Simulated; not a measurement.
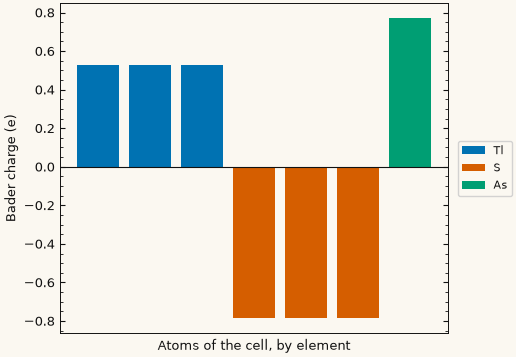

Bader charges of the atoms (positive: electrons lost).

Structure: Tl₃AsS₃, space group R3m (No. 160), 7 atoms in the cell, a database entry, rescaled.

DFT with PBE, PAW plane waves, no spin polarisation, 5×5×5 k mesh, 420 eV cutoff, Fermi-Dirac smearing of 0.1 eV.

What are the charges by element?

The Bader charges are As +0.77 e, Tl +0.53 e and S −0.79 e. Summed over the cell, Tl gives up most (1.6 e) and S takes most (2.4 e).

The atoms aren't at rest in this cell (largest force 0.8 eV/Å), so the relaxed material can differ. Spin-orbit coupling is left out, which matters for Tl.

The run behind this (7 atoms in its input) took 55 s of wall time on one thread (processor not recorded). The program was a development build.
